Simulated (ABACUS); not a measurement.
**TlBr: band-structure run**

The run: band-structure run of TlBr (Pm-3m, 2 atoms in the cell). Method and program: Kohn-Sham DFT of a periodic cell, PBE, unnamed-code NC PBE, no spin polarisation (ABACUS 3.10.1).

The structure derives from an entry of the Crystallography Open Database. It belongs to a series of runs on one base structure; here: bands on the converged density.

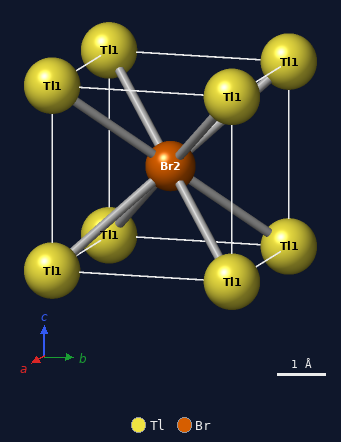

**Figure 1.** The input geometry (ball-and-stick view of the cell of the calculation, seen slightly off an axis; atoms are numbered from 1 in the order of the input).

### Input
```
INPUT_PARAMETERS
suffix              TlBr
calculation         nscf
basis_type          lcao
pseudo_dir          ./
orbital_dir         ./
symmetry            -1
dft_functional      pbe
ecutwfc             100.0
pseudo_rcut         10
nspin               1
nbands              20
ks_solver           scalapack_gvx
smearing_method     fd
smearing_sigma      0.00367493
scf_thr             1e-07
scf_nmax            100
mixing_type         broyden
mixing_beta         0.7
init_chg            file
out_band            1
```

### File STRU
```
ATOMIC_SPECIES
Tl 204.3800 Tl.upf
Br 79.9040 Br.upf

NUMERICAL_ORBITAL
Tl_confined-atom_8au_2s2p2d.orb
Br_confined-atom_7au_2s2p1d.orb

LATTICE_CONSTANT
1.8897261246

LATTICE_VECTORS
3.9800000000 0.0000000000 0.0000000000
0.0000000000 3.9800000000 0.0000000000
0.0000000000 0.0000000000 3.9800000000

ATOMIC_POSITIONS
Direct

Tl
0.0
1
0.0000000000 0.0000000000 0.0000000000 1 1 1

Br
0.0
1
0.5000000000 0.5000000000 0.5000000000 1 1 1
```

### File KPT
```
K_POINTS
8
Line
0.00000000 0.00000000 0.00000000 10 // G
0.00000000 0.50000000 0.00000000 10 // X
0.50000000 0.50000000 0.00000000 10 // M
0.00000000 0.00000000 0.00000000 10 // G
0.50000000 0.50000000 0.50000000 10 // R
0.00000000 0.50000000 0.00000000 1 // X
0.50000000 0.50000000 0.00000000 10 // M
0.50000000 0.50000000 0.50000000 1 // R
```

Hardware: 4 threads of AMD EPYC (Zen 3), 16 GiB of memory available, shared host.

Launch command:
```bash
OMP_NUM_THREADS=1 mpirun -np 4 abacus > log
```

### Log
```
ABACUS v3.10.1

               Atomic-orbital Based Ab-initio Computation at UStc

 ------------------------------------------------------------------------------------

 READING GENERAL INFORMATION
                           global_out_dir = OUT.TlBr/
                           global_in_card = INPUT
                               pseudo_dir = ./
                              orbital_dir = ./
                                    DSIZE = 4
                                    GSIZE = 1

 READING UNITCELL INFORMATION
                                    ntype = 2
                  lattice constant (Bohr) = 1.88973
              lattice constant (Angstrom) = 1

 READING ATOM TYPE 1
                               atom label = Tl
                      L=0, number of zeta = 2
                      L=1, number of zeta = 2
                      L=2, number of zeta = 2
             number of atom for this type = 1

 READING ATOM TYPE 2
                               atom label = Br
                      L=0, number of zeta = 2
                      L=1, number of zeta = 2
                      L=2, number of zeta = 1
             number of atom for this type = 1

                        TOTAL ATOM NUMBER = 2
DIRECT COORDINATES
    atom                   x                   y                   z     mag                  vx                  vy                  vz
taud_Tl1            0.0000000000        0.0000000000        0.0000000000  0.0000        0.0000000000        0.0000000000        0.0000000000
taud_Br1            0.5000000000        0.5000000000        0.5000000000  0.0000        0.0000000000        0.0000000000        0.0000000000

                          Volume (Bohr^3) = 425.447
                             Volume (A^3) = 63.0447

 Lattice vectors: (Cartesian coordinate: in unit of a_0)
                +3.98                  +0                  +0
                   +0               +3.98                  +0
                   +0                  +0               +3.98
 Reciprocal vectors: (Cartesian coordinate: in unit of 2 pi/a_0)
            +0.251256                  -0                  +0
                   -0           +0.251256                  -0
                   +0                  -0           +0.251256
 The esolver type has been set to : ksdft_lcao

                PAO radial cut off (Bohr) = 10

 Read in pseudopotential file is Tl.upf
                     pseudopotential type = NC
          exchange-correlation functional = PBE
                 nonlocal core correction = 1
                        valence electrons = 13
                                     lmax = 3
                           number of zeta = 3
                     number of projectors = 9
                           L of projector = 0
                           L of projector = 0
                           L of projector = 0
                           L of projector = 1
                           L of projector = 1
                           L of projector = 1
                           L of projector = 2
                           L of projector = 2
                           L of projector = 3
                PAO radial cut off (Bohr) = 10

 Read in pseudopotential file is Br.upf
                     pseudopotential type = NC
          exchange-correlation functional = PBE
                 nonlocal core correction = 1
                        valence electrons = 7
                                     lmax = 2
                           number of zeta = 2
                     number of projectors = 6
                           L of projector = 0
                           L of projector = 0
                           L of projector = 1
                           L of projector = 1
                           L of projector = 2
                           L of projector = 2
     initial pseudo atomic orbital number = 13

 SETUP THE ELECTRONS NUMBER
            electron number of element Tl = 13
      total electron number of element Tl = 13
            electron number of element Br = 7
      total electron number of element Br = 7
            AUTOSET number of electrons:  = 20
                           occupied bands = 10
                                   NLOCAL = 31
                                   NBANDS = 20
                                   NBANDS = 20
                                   NLOCAL = 31

%%%%%%%%%%%%%%%%%%%%%%%%%%%%%%%%%%%%%%%%%%%%%%%%%%%%%%%%%%%%%%%%%%%%%%%%%%%%%%%%%%%%%%%%%%%%%%%%%%%%%%%%%%
 Warning: the number of valence electrons in pseudopotential > 3 for Tl: [Xe] 4f14 5d10 6s2 6p1
 Pseudopotentials with additional electrons can yield (more) accurate outcomes, but may be less efficient.
 If you're confident that your chosen pseudopotential is appropriate, you can safely ignore this warning.
%%%%%%%%%%%%%%%%%%%%%%%%%%%%%%%%%%%%%%%%%%%%%%%%%%%%%%%%%%%%%%%%%%%%%%%%%%%%%%%%%%%%%%%%%%%%%%%%%%%%%%%%%%

 SETUP THE PLANE WAVE BASIS
 energy cutoff for charge/potential (unit:Ry) = 400
            fft grid for charge/potential = [ 48, 48, 48 ]
                        fft grid division = [ 4, 4, 4 ]
        big fft grid for charge/potential = [ 12, 12, 12 ]
                                     nbxx = 432
                                     nrxx = 27648

 SETUP PLANE WAVES FOR CHARGE/POTENTIAL
                    number of plane waves = 57555
                         number of sticks = 1789

 PARALLEL PW FOR CHARGE/POTENTIAL
     PROC   COLUMNS(POT)             PW
        1            448          14392
        2            447          14387
        3            447          14389
        4            447          14387
 --------------- sum -------------------
        4           1789          57555
                            number of |g| = 469
                                  max |g| = 36.1733
                                  min |g| = 0.0631297

----------- Double Check Mixing Parameters Begin ------------
mixing_type: broyden
mixing_beta: 0.7
mixing_gg0: 1
mixing_gg0_min: 0.1
mixing_ndim: 8
----------- Double Check Mixing Parameters End ------------

 SETUP K-POINTS
                                    nspin = 1
                                   nkstot = 62
K-POINTS DIRECT COORDINATES
 KPOINTS    DIRECT_X    DIRECT_Y    DIRECT_Z  WEIGHT
       1  0.00000000  0.00000000  0.00000000  1.0000
       2  0.00000000  0.05000000  0.00000000  1.0000
       3  0.00000000  0.10000000  0.00000000  1.0000
       4  0.00000000  0.15000000  0.00000000  1.0000
       5  0.00000000  0.20000000  0.00000000  1.0000
       6  0.00000000  0.25000000  0.00000000  1.0000
       7  0.00000000  0.30000000  0.00000000  1.0000
       8  0.00000000  0.35000000  0.00000000  1.0000
       9  0.00000000  0.40000000  0.00000000  1.0000
      10  0.00000000  0.45000000  0.00000000  1.0000
      11  0.00000000  0.50000000  0.00000000  1.0000
      12  0.05000000  0.50000000  0.00000000  1.0000
      13  0.10000000  0.50000000  0.00000000  1.0000
      14  0.15000000  0.50000000  0.00000000  1.0000
      15  0.20000000  0.50000000  0.00000000  1.0000
      16  0.25000000  0.50000000  0.00000000  1.0000
      17  0.30000000  0.50000000  0.00000000  1.0000
      18  0.35000000  0.50000000  0.00000000  1.0000
      19  0.40000000  0.50000000  0.00000000  1.0000
      20  0.45000000  0.50000000  0.00000000  1.0000
      21  0.50000000  0.50000000  0.00000000  1.0000
      22  0.45000000  0.45000000  0.00000000  1.0000
      23  0.40000000  0.40000000  0.00000000  1.0000
      24  0.35000000  0.35000000  0.00000000  1.0000
      25  0.30000000  0.30000000  0.00000000  1.0000
      26  0.25000000  0.25000000  0.00000000  1.0000
      27  0.20000000  0.20000000  0.00000000  1.0000
      28  0.15000000  0.15000000  0.00000000  1.0000
      29  0.10000000  0.10000000  0.00000000  1.0000
      30  0.05000000  0.05000000  0.00000000  1.0000
[... 32 further k points ...]

           k-point number in this process = 62
       minimum distributed K point number = 62

[... K-POINTS CARTESIAN COORDINATES: 62 rows ...]

[... K-POINTS DIRECT COORDINATES: 62 rows ...]

 SETUP PLANE WAVES FOR WAVE FUNCTIONS
     energy cutoff for wavefunc (unit:Ry) = 100
              fft grid for wave functions = [ 48, 48, 48 ]
                    number of plane waves = 8829
                         number of sticks = 517

 PARALLEL PW FOR WAVE FUNCTIONS
     PROC   COLUMNS(POT)             PW
        1            129           2207
        2            129           2207
        3            129           2207
        4            130           2208
 --------------- sum -------------------
        4            517           8829

 SET NONLOCAL PSEUDOPOTENTIAL PROJECTORS
 SET NONLOCAL PSEUDOPOTENTIAL PROJECTORS
 max number of nonlocal projetors among all species is 9

 -------------------------------------------
 NONSELF-CONSISTENT
 -------------------------------------------

 SETUP SEARCHING RADIUS FOR PROGRAM TO SEARCH ADJACENT ATOMS
                  longest orb rcut (Bohr) = 8
   longest nonlocal projector rcut (Bohr) = 2.7
                     search radius (Bohr) = 21.4
              searching radius is (Bohr)) = 21.4
         searching radius unit is (Bohr)) = 1.89
                         PeriodicBoundary = 1
                        Radius(unit:lat0) = 11.3
                                   glayer = [ 4, 4, 4 ]
                             glayer_minus = [ 3, 3, 3 ]

Find the coordinate range of the input atom(unit:lat0).
                                  min_tau = [ -11.9, -11.9, -11.9 ]
                                  max_tau = [ 13.9, 13.9, 13.9 ]
                                BoxNumber = [ 7, 7, 7 ]

 SETUP EXTENDED REAL SPACE GRID FOR GRID INTEGRATION
                          real space grid = [ 48, 48, 48 ]
                 big cell numbers in grid = [ 12, 12, 12 ]
             meshcell numbers in big cell = [ 4, 4, 4 ]
                        extended fft grid = [ 13, 13, 13 ]
                dimension of extened grid = [ 39, 39, 39 ]
                            UnitCellTotal = 125
              Atom number in sub-FFT-grid = 2
    Local orbitals number in sub-FFT-grid = 31
                                ParaV.nnr = 16206
                                 init_chg = file
 try to read charge from file
 Read in the charge density: OUT.TlBr//TlBr-CHARGE-DENSITY.restart

 LCAO ALGORITHM --------------- ION=   1  ELEC=   1--------------------------------
[... levels at 62 k points of this process ...]

 Density error is 0.00000000000
----------------------------------------------------------
     Energy           Rydberg                 eV
----------------------------------------------------------
 E_KohnSham     -185.8456461766      -2528.5597364932
 E_KS(sigma->0) -185.8456461766      -2528.5597364931
 E_Harris       -185.8456461766      -2528.5597364932
 E_band         -2.4252417565        -32.9971069164
 E_one_elec     -30.2944145273       -412.1766551457
 E_Hartree      28.4823375222        387.5220826609
 E_xc           -82.3885726854       -1120.9540386089
 E_Ewald        -101.6449964860      -1382.9511253994
 E_entropy(-TS) -0.0000000000        -0.0000000001
 E_descf        0.0000000000         0.0000000000
 E_exx          0.0000000000         0.0000000000
 E_Fermi        0.4985025062         6.7824745511
----------------------------------------------------------

 charge density convergence is achieved
 final etot is -2528.5597365 eV
 EFERMI = 6.7824745511 eV

 STATE ENERGY(eV) AND OCCUPATIONS    NSPIN == 1
 1/62 kpoint (Cartesian) = 0.0000 0.0000 0.0000 (1797 pws)
       1       -7.92106      0.0322581
       2       -4.65734      0.0322581
       3       -4.65734      0.0322581
       4       -4.48064      0.0322581
       5       -4.48064      0.0322581
       6       -4.48064      0.0322581
       7       0.800960      0.0322581
       8        4.30266      0.0322581
       9        4.30266      0.0322581
      10        4.30266      0.0322581
      11        12.7707    3.12902e-54
      12        12.7707    3.12902e-54
      13        12.7707    3.12902e-54
      14        12.8232    1.09470e-54
      15        12.8232    1.09470e-54
      16        19.0273        0.00000
      17        19.1259        0.00000
      18        19.1259        0.00000
      19        19.1259        0.00000
      20        23.0255        0.00000

 2/62 kpoint (Cartesian) = 0.0000 0.012563 0.0000 (1799 pws)
       1       -7.91465      0.0322581
       2       -4.65707      0.0322581
       3       -4.65399      0.0322581
       4       -4.48216      0.0322581
       5       -4.48216      0.0322581
       6       -4.48050      0.0322581
       7       0.779723      0.0322581
       8        4.31448      0.0322581
       9        4.31448      0.0322581
      10        4.31493      0.0322581
      11        12.2486    1.07334e-49
      12        12.7332    6.62154e-54
      13        12.7332    6.62154e-54
      14        12.8550    5.79787e-55
      15        13.3211    5.18277e-59
      16        19.1466        0.00000
      17        19.1551        0.00000
      18        19.1551        0.00000
      19        19.1996        0.00000
      20        22.8911        0.00000

 3/62 kpoint (Cartesian) = 0.0000 0.025126 0.0000 (1799 pws)
       1       -7.89567      0.0322581
       2       -4.65630      0.0322581
       3       -4.64431      0.0322581
       4       -4.48656      0.0322581
       5       -4.48656      0.0322581
       6       -4.48006      0.0322581
       7       0.717768      0.0322581
       8        4.34910      0.0322581
       9        4.34910      0.0322581
      10        4.35422      0.0322581
      11        11.6548    1.54190e-44
      12        12.6254    5.72026e-53
      13        12.6254    5.72026e-53
      14        12.9505    8.58084e-56
      15        13.8714    8.61188e-64
      16        19.2082        0.00000
      17        19.2398        0.00000
      18        19.2398        0.00000
      19        19.6684        0.00000
      20        22.5030        0.00000

 4/62 kpoint (Cartesian) = 0.0000 0.037688 0.0000 (1787 pws)
       1       -7.86482      0.0322581
       2       -4.65511      0.0322581
       3       -4.62929      0.0322581
       4       -4.49338      0.0322581
       5       -4.49338      0.0322581
       6       -4.47940      0.0322581
       7       0.620318      0.0322581
       8        4.40388      0.0322581
       9        4.40388      0.0322581
      10        4.42730      0.0322581
      11        11.0269    4.38895e-39
      12        12.4601    1.56140e-51
      13        12.4601    1.56140e-51
      14        13.1104    3.50774e-57
      15        14.4967    3.18736e-69
      16        19.3095        0.00000
      17        19.3724        0.00000
      18        19.3724        0.00000
      19        20.3120        0.00000
      20        21.9028        0.00000

 5/62 kpoint (Cartesian) = 0.0000 0.050251 0.0000 (1797 pws)
       1       -7.82326      0.0322581
       2       -4.65360      0.0322581
       3       -4.61051      0.0322581
       4       -4.50195      0.0322581
       5       -4.50195      0.0322581
       6       -4.47855      0.0322581
       7       0.495885      0.0322581
       8        4.47444      0.0322581
       9        4.47444      0.0322581
      10        4.54364      0.0322581
      11        10.3930    1.40694e-33
      12        12.2557    9.30427e-50
      13        12.2557    9.30427e-50
      14        13.3356    3.88337e-59
      15        15.2165    1.78547e-75
      16        19.4477        0.00000
      17        19.5445        0.00000
      18        19.5445        0.00000
      19        20.9750        0.00000
      20        21.1475        0.00000

 6/62 kpoint (Cartesian) = 0.0000 0.062814 0.0000 (1795 pws)
       1       -7.77314      0.0322581
       2       -4.65193      0.0322581
       3       -4.58989      0.0322581
       4       -4.51139      0.0322581
       5       -4.51139      0.0322581
       6       -4.47762      0.0322581
       7       0.355879      0.0322581
       8        4.55463      0.0322581
       9        4.55463      0.0322581
      10        4.71224      0.0322581
      11        9.78204    2.84937e-28
      12        12.0339    7.86287e-48
      13        12.0339    7.86287e-48
      14        13.6274    1.13244e-61
      15        16.0178    1.95566e-82
      16        19.6180        0.00000
      17        19.7503        0.00000
      18        19.7503        0.00000
      19        20.2981        0.00000
      20        21.5080        0.00000

[... levels at 56 further k points ...]

 --------------------------------------------
 !FINAL_ETOT_IS -2528.559736493193 eV
 --------------------------------------------

 Output bands in file: OUT.TlBr/BANDS_1.dat
```

### Standard output
```
ABACUS v3.10.1

               Atomic-orbital Based Ab-initio Computation at UStc

%%%%%%%%%%%%%%%%%%%%%%%%%%%%%%%%%%%%%%%%%%%%%%%%%%%%%%%%%%%%%%%%%%%%%%%%%%%%%%%%%%%%%%%%%%%%%%%%%%%%%%%%%
 Warning: the number of valence electrons in pseudopotential > 3 for Tl: [Xe] 4f14 5d10 6s2 6p1
 Pseudopotentials with additional electrons can yield (more) accurate outcomes, but may be less efficient.
 If you're confident that your chosen pseudopotential is appropriate, you can safely ignore this warning.
%%%%%%%%%%%%%%%%%%%%%%%%%%%%%%%%%%%%%%%%%%%%%%%%%%%%%%%%%%%%%%%%%%%%%%%%%%%%%%%%%%%%%%%%%%%%%%%%%%%%%%%%%

 UNIFORM GRID DIM        : 48 * 48 * 48
 UNIFORM GRID DIM(BIG)   : 12 * 12 * 12
 ---------------------------------------------------------
 ---------------------------------------------------------
 SPIN    KPOINTS         PROCESSORS  THREADS     NBASE
 1       62              4           4           31
 ---------------------------------------------------------
 Use Systematically Improvable Atomic bases
 ---------------------------------------------------------
 ELEMENT ORBITALS        NBASE       NATOM       XC
 Tl      2s2p2d-8au      18          1
 Br      2s2p1d-7au      13          1
 ---------------------------------------------------------
 Initial plane wave basis and FFT box
 ---------------------------------------------------------
 -------------------------------------------
 NONSELF-CONSISTENT :
 -------------------------------------------
 START CHARGE      : file
 ITER       ETOT/eV          EDIFF/eV         DRHO     TIME/s
 GV1     -2.52855974e+03   0.00000000e+00   0.0000e+00   0.28
```

### Key numbers

```json
{"quantity": "outcome", "value": "converged"}
{"quantity": "space group (tolerance 0.01 Å)", "value": "Pm-3m (221)"}
{"quantity": "electrons treated", "value": "20"}
{"quantity": "Fermi energy of the self-consistent step", "value": "6.771 eV"}
{"quantity": "gap on the band path", "value": "2.13 eV"}
{"quantity": "wall time", "value": "2 s (CPU time 3.8 s)"}
{"quantity": "peak memory", "value": "0.36 GiB"}
```

### Remarks

Points of doubt noted for this run: home made orbitals. Spin–orbit coupling is left out, which matters for Tl.
